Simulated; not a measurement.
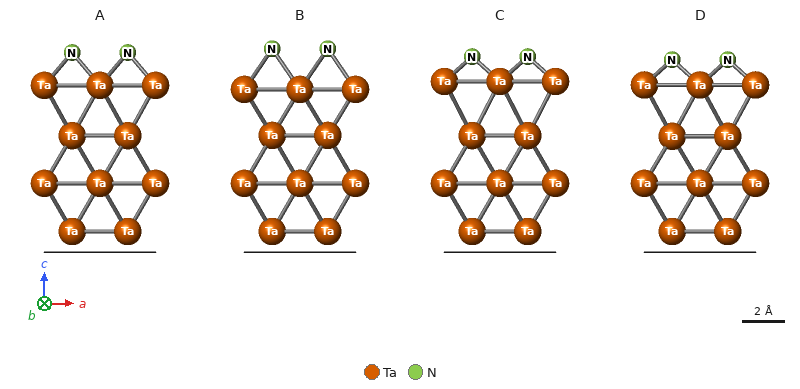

4 geometries from one constrained relaxation of a slab of composition Ta4N (cut from the Im-3m phase), in shuffled order. A ball-and-stick model of the 2 × 3 repeat of the cell, outlined in the plane, without the vacuum, seen along the b axis.

Case: N put at a bridge Ta-Ta site. The slab is the (1 1 0) face of Ta with N on it. 2 atoms are held fixed.

Theory: DFT PBEsol, scalar-relativistic, plane waves, PAW. Settings: plane-wave cutoff 420 eV; k-point mesh 11 × 11 × 1; occupations gaussian; smearing width 0.1 eV; no spin polarisation; dipole correction; atoms relaxed in a fixed cell; force threshold 0.03 eV/Å; at most 70 steps.

Put them in the order of the run, from the start to the converged end.

Answer. B, A, C, D. They are steps 0, 1, 2, 6, at +3.140 eV per cell of the calculation, +1.184 eV per cell of the calculation, +51.6 meV per cell of the calculation relative to the last. The largest move is that of the N atom, 0.52 Å along the normal (−c). By element the largest moves are N 0.52 Å, Ta 0.21 Å. The cell stays as it was. Among the contacts that change: N–Ta 2.421 → 1.873 Å, N–Ta 3.353 → 2.982 Å, Ta–Ta 2.759 → 2.969 Å, Ta–Ta 3.210 → 3.392 Å. Among the angles between lasting bonds that change: Ta–N–Ta 71.9° → 98.6°. The energy falls by 3.140 eV per cell of the calculation in 5 accepted moves (6 points after the start). Largest force component left free by the constraints: 4.9 eV/Å at the start, 0.0032 eV/Å at the end. The line search rejected the trial step at point 3 of the run, counted from 0. Cost: 2.5 min on 2 threads of Intel(R) Xeon(R) Platinum 8488C (Sapphire Rapids), on a shared host, peak memory 0.67 GiB.

Limits of the set-up: the cell has an odd number of electrons but was run without spin polarisation; the periodic images lie only 2.8 Å apart, so the values are limited by the cell's size.
